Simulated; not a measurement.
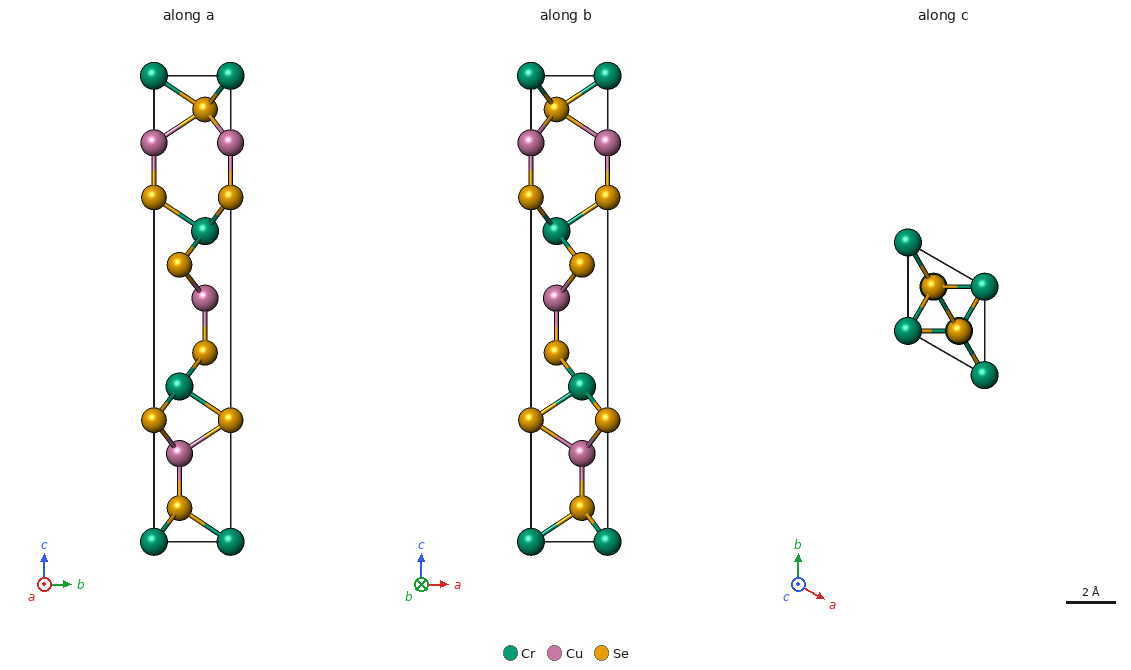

Drawn in the ball-and-stick manner and seen along the a axis, along the b axis and along the c axis. Lines trace the edges of the conventional unit cell.

The composition is CrCuSe2.

Question: What surrounds each Cu atom?

Answer: Each Cu has four Se at about 2.3 to 2.5 Å. Not all metal-metal contacts are counted.

Question: In how many dimensions do the bonds extend?

Answer: The bonds build a three-dimensional framework.

The initial geometry was a structure as deposited in the Crystallography Open Database. Earlier steps of the study may have refined or changed the cell and positions. An electronic-structure calculation with the program was run on it.

Time and hardware: the run behind this (4 atoms in its input) took 2.8 min (wall time) on 2 threads of Arm Neoverse V1, with a peak memory of 1.2 GiB. The host was shared, and the program was a development build.
